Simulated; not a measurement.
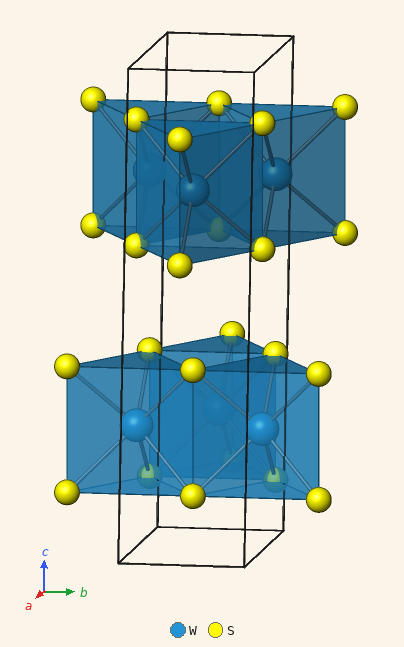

Crystal structure, polyhedral style, seen slightly off an axis. The parallelepiped is the conventional unit cell. Some atoms of the next cells are drawn as well.

Cell parameters: a = 5.46 Å, b = 3.15 Å, c = 12.22 Å, α = 90.00°, β = 96.42°, γ = 90.00°.

Connected in the drawing: S–W up to 3.03 Å (cut-off distances).

The composition is WS$_{2}$.

> What are the crystal system and the lattice centring?

Base-centred monoclinic.

> How many neighbours does W have, and of what kind?

Each W has six S in a trigonal prismatic arrangement at about 2.4 Å. Some metal-metal contacts may not be counted.

> What kind of network do the bonds form?

The contacts within bonding distance build WS2 layers parallel to (001).

Provenance: a structure as deposited in the Crystallography Open Database. The cell was then strained or its atoms displaced on purpose. The program was used for an electronic-structure calculation on it.

A run of the PBE+D3(BJ) single point behind this (6 atoms in its input) took 7.4 s of wall time on 2 threads of Arm Neoverse V2, with a peak memory of 0.5 GiB. The host was shared with other jobs. The program was a development build.
